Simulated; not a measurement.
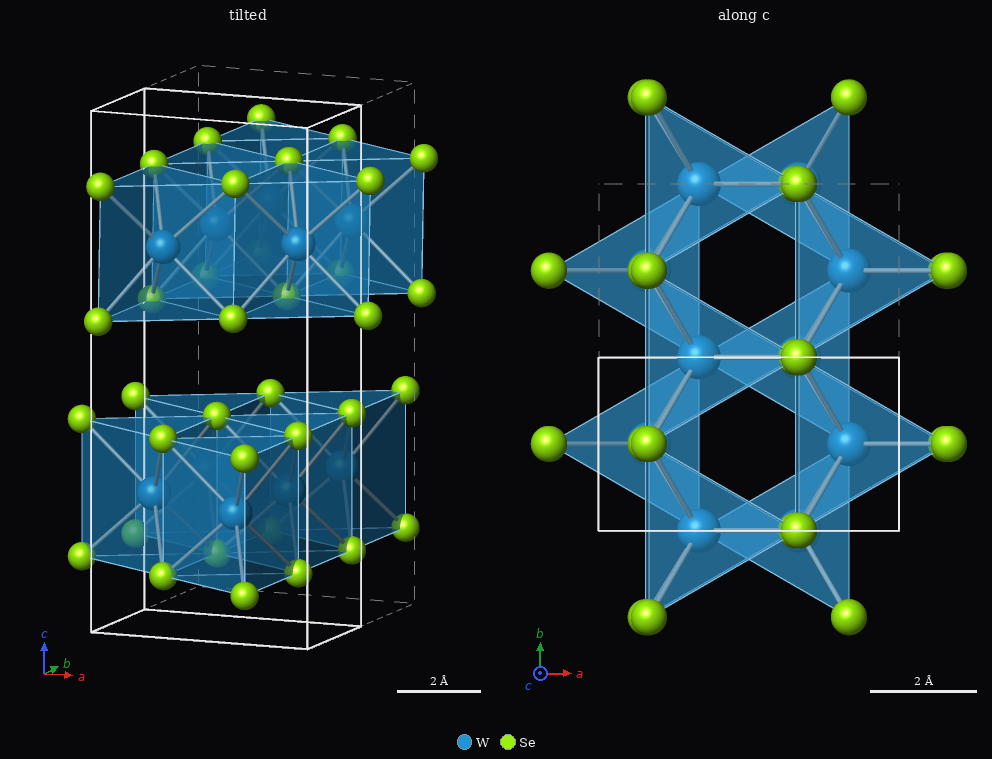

View slightly off an axis and along the c axis, drawn as a polyhedral model. The solid box is one conventional unit cell, and 1×2×1 cells are shown. Some atoms of the next cells are drawn as well.

WSe2, space group Cm (No. 8), a = 5.68 Å, b = 3.28 Å, c = 12.79 Å, α = 90.00°, β = 90.00°, γ = 90.00°.

Calculation details: DFT PBE+D3(BJ), scalar-relativistic, plane waves, PAW; a 420 eV plane-wave basis, k-points about 0.25 Å⁻¹ apart, Gaussian smearing of 0.05 eV, no spin polarisation.

Predict the gap.

A semiconductor at this level, with a gap of 0.89 eV on the k-mesh (the true edges may lie between mesh points, so the gap can be somewhat smaller).

State the hydrostatic pressure.

The computed pressure is 1.3 GPa (compressed: it would expand). The stress isn't hydrostatic: its largest component is 2.1 GPa in size.

The model was built from a structure as deposited in the Crystallography Open Database. The cell was then strained or its atoms displaced on purpose. The program was used for an electronic-structure calculation on it.

At this level of theory the cell isn't at rest (force components up to 1.0 eV/Å), so its distances can differ from those at equilibrium, the more so the softer the solid.

Time and hardware: the PBE+D3(BJ) single point behind this (6 atoms in its input) took 52 s of wall time on one thread of Arm Neoverse V1, with a peak memory of 0.62 GiB. Launch command: `dft run input.yaml --threads 1 --pin off --max-ram 2560MiB --backend cpu --events-out ev --progress --plain --runs-dir out`. The host was shared with other jobs. The program was a development build.
